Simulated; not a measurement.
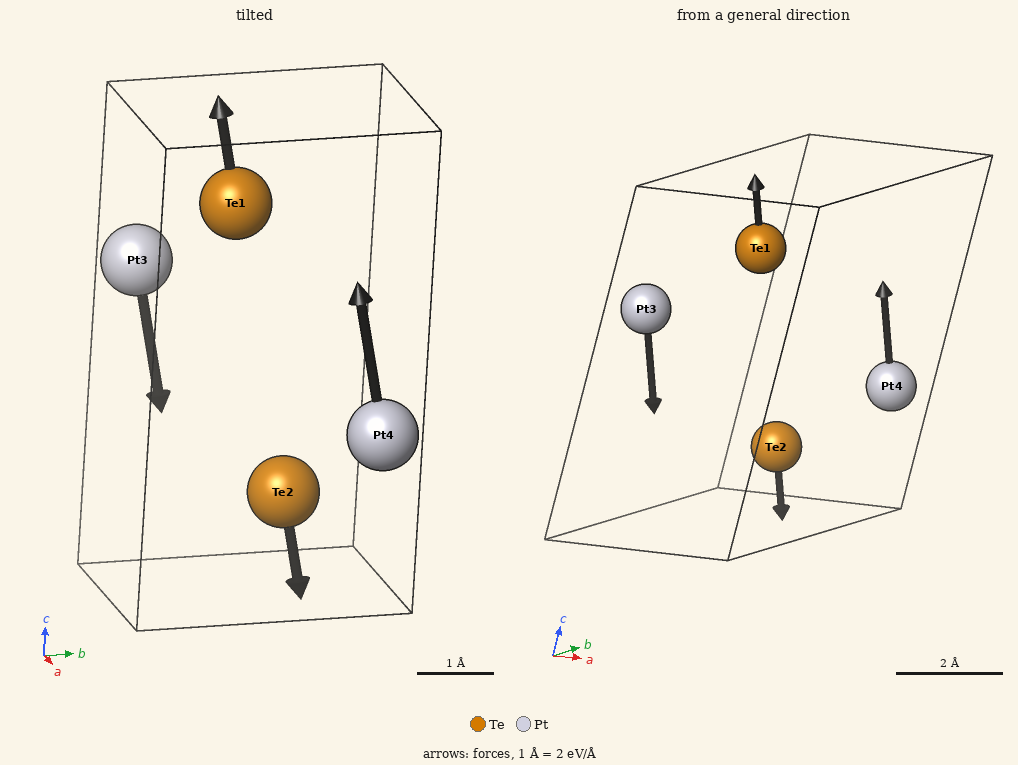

We look at a spheres-only model of the crystal slightly off an axis and from a general direction. Thin lines show the cell (the run's own, in a reduced setting), with boundary atoms drawn in all their periodic places. The arrows are the computed forces on the atoms.

System: TePt. Method used: DFT PBE, scalar-relativistic, plane waves, PAW. It ran with wavefunction cutoff 420 eV, k-points about 0.16 Å⁻¹ apart, Gaussian smearing of 0.1 eV, no spin polarisation.

> Could this be the end point of a relaxation?

No. The atoms still feel forces of up to about 3.4 eV/Å, far above a usual threshold of 0.01 to 0.03 eV/Å.

> Where is the maximum force, and how large is it?

Pt3 and Pt4, about 3.4 eV/Å.

> How do the mean forces compare between the elements?

Mean magnitudes: about Te 2.1 eV/Å, Pt 3.4 eV/Å.

The starting point was a structure as deposited in the Crystallography Open Database. The cell was then strained or its atoms displaced on purpose. It was run through an electronic-structure code as a DFT input.

Cost: the PBE single point behind this (4 atoms in its input) needed 32 s on one thread (processor not recorded). The program was a development build.
